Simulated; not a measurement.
Al$_{36}$As$_{35}$Se: several calculations on one system

## 1. Relaxation

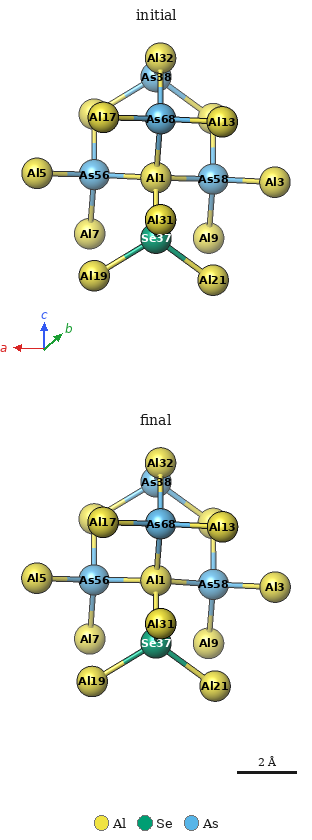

The structure of a defect cell of composition Al36As35Se (coarse preliminary run) before (top) and after (bottom) a relaxation, at one scale.

The picture is a ball-and-stick view of the atoms within 4.2 Å of the atom that moves most (axes of the cell of the calculation), seen from a free direction.

Case: Se on a As site (b), charge +0, atoms relaxed at the host's cell.

Theory: DFT PBE, scalar-relativistic, plane waves, PAW. (plane-wave cutoff 420 eV; k-point mesh 1 × 1 × 1; occupations gaussian; smearing width 0.01 eV; collinear spin; atoms relaxed in a fixed cell; force threshold 0.025 eV/Å; at most 45 steps)

Summarise the run.

Answer. Over 3 geometry steps the energy falls by 0.138 eV per cell of the calculation. Largest force component: 0.83 eV/Å at the start, 0.0093 eV/Å at the end. An Al atom moves most: 0.095 Å along +c. Largest moves by element: Al 0.095 Å, Se 0.013 Å, As 0.012 Å. The cell stays as it was. Near-neighbour distances that change, for instance: Al–Se 2.488 → 2.570 Å, Al–Se 2.478 → 2.559 Å, Al–As 2.478 → 2.454 Å, Al–As 2.488 → 2.503 Å. Bond angles that change, for instance: Al–As–Al 109.6° → 107.2°, Se–Al–As 109.6° → 107.3°, As–Al–As 109.3° → 111.6°. Cost: 3.2 min on 4 threads of Arm Neoverse V1, on a shared host, peak memory 3.7 GiB.

## 2. Relaxation

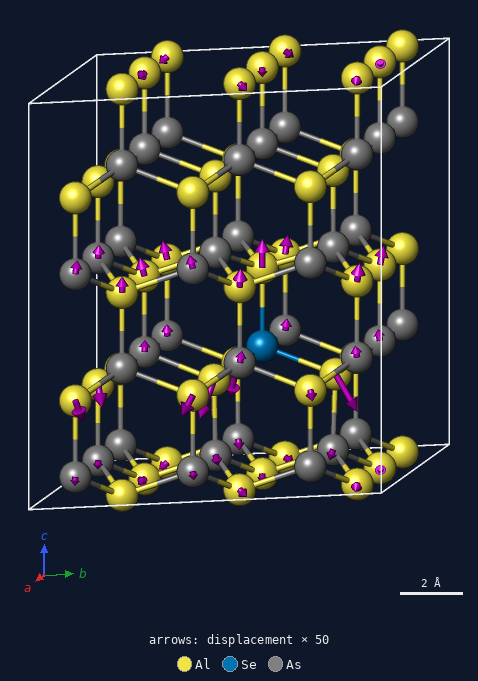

A relaxation of a defect cell of composition Al₃₆As₃₅Se (cell charge +1) (coarse preliminary run). The starting structure is drawn; purple arrows show the displacements, magnified 50 times.

The picture is a ball-and-stick view of the cell of the calculation, seen slightly off an axis.

Case: Se on a As site (b), charge +1, atoms relaxed at the host's cell.

All numbers below come from an electronic-structure code, DFT PBE, scalar-relativistic, plane waves, PAW. Settings: plane-wave cutoff 420 eV; k-point mesh 1 × 1 × 1; occupations gaussian; smearing width 0.01 eV; no spin polarisation; atoms relaxed in a fixed cell; force threshold 0.025 eV/Å; at most 45 steps.

Q: What did the optimiser do to the structure, and how much energy did it gain?

A: Over 2 geometry steps the energy falls by 26.1 meV per cell of the calculation. The largest force component goes from 0.24 to 0.009 eV/Å. The largest moves, 0.028 Å, are those of Al atoms. Largest moves by element: Al 0.028 Å, As 0.009 Å, Se 0.002 Å. The lattice vectors keep their values. Near-neighbour distances that change, for instance: Al–Se 2.559 → 2.581 Å, Al–As 2.486 → 2.480 Å, Al–As 2.496 → 2.491 Å, Al–As 2.452 → 2.457 Å.

Limits of the set-up: the cell is charged, on a uniform background, and energies carry no finite-size correction.

## 3. Defect

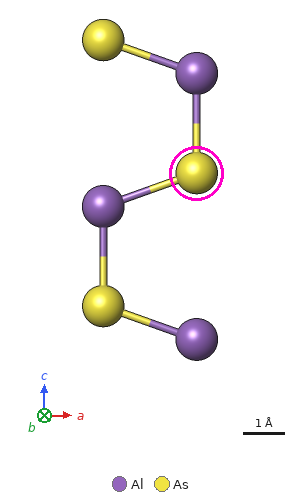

Perfect AlAs. A ball-and-stick model of the atoms within 4.6 Å of one point, in a slice 3.4 Å thick across the line of sight, seen along the b axis.

The calculation used DFT PBE, scalar-relativistic, plane waves, PAW. Set-up: plane-wave cutoff 420 eV; k-point mesh 1 × 1 × 1; occupations gaussian; smearing width 0.01 eV; no spin polarisation. The cell is small and the k-mesh coarse, so the numbers are rough. A uniform background neutralises the charged cell. The axes drawn are those of the host's conventional cell.

An arsenic atom is replaced by selenium at the ringed place, in charge state +1. The supercell has 72 sites, and the atoms are relaxed at the host's cell.

> How do the neighbours respond?

In the host the As atom has 4 Al at 2.48 to 2.49 Å; the Se atom ends with 4 Al at 2.58 to 2.59 Å. Of the host's atoms, an aluminium atom moves furthest from its site, by 0.12 Å.

The relaxed defect, seen from the same direction:

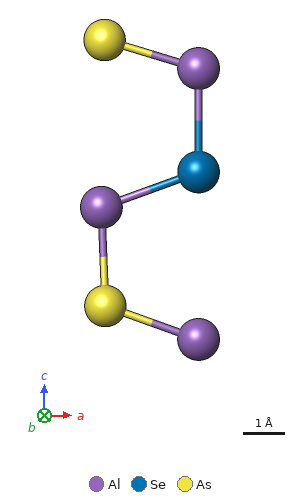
